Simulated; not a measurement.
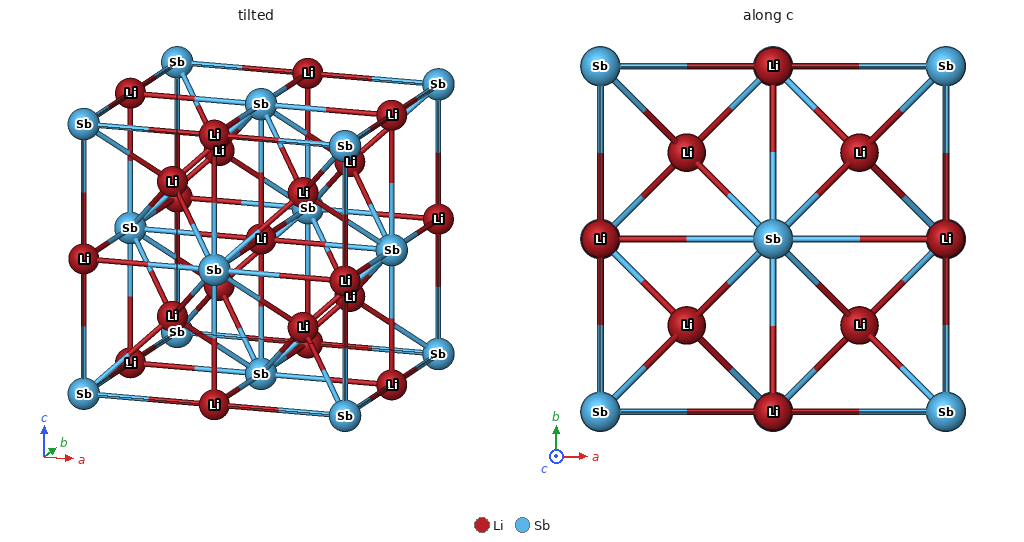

Structure drawing (ball-and-stick), viewed slightly off an axis and along the c axis. The edges of the conventional unit cell are marked.

Li3Sb, space group Fm-3m (No. 225), a = 6.54 Å, b = 6.54 Å, c = 6.54 Å, α = 90.00°, β = 90.00°, γ = 90.00°.

All computed values are from G0W0 on PBE, plane waves, PAW. Settings: a kinetic-energy cutoff of 420 eV, k-points about 0.42 Å⁻¹ apart, no spin polarisation.

Question: Classify it as metallic or gapped, with the value.

Answer: A semiconductor with a GW gap of 1.32 eV on the k-mesh; by the Kohn–Sham levels that the GW step starts from, with a gap of 0.70 eV, indirect; the smallest direct gap is 2.30 eV.

Provenance: a structure as deposited in the Crystallography Open Database. Earlier steps of the study may have refined or changed the cell and positions. It went into a calculation with the program.

The run behind this (4 atoms in its input) took 33 s on 2 threads of Intel Xeon 6975P-C (Granite Rapids), with a peak memory of 0.58 GiB. The host was shared, so the time is rough. The program was a development build.
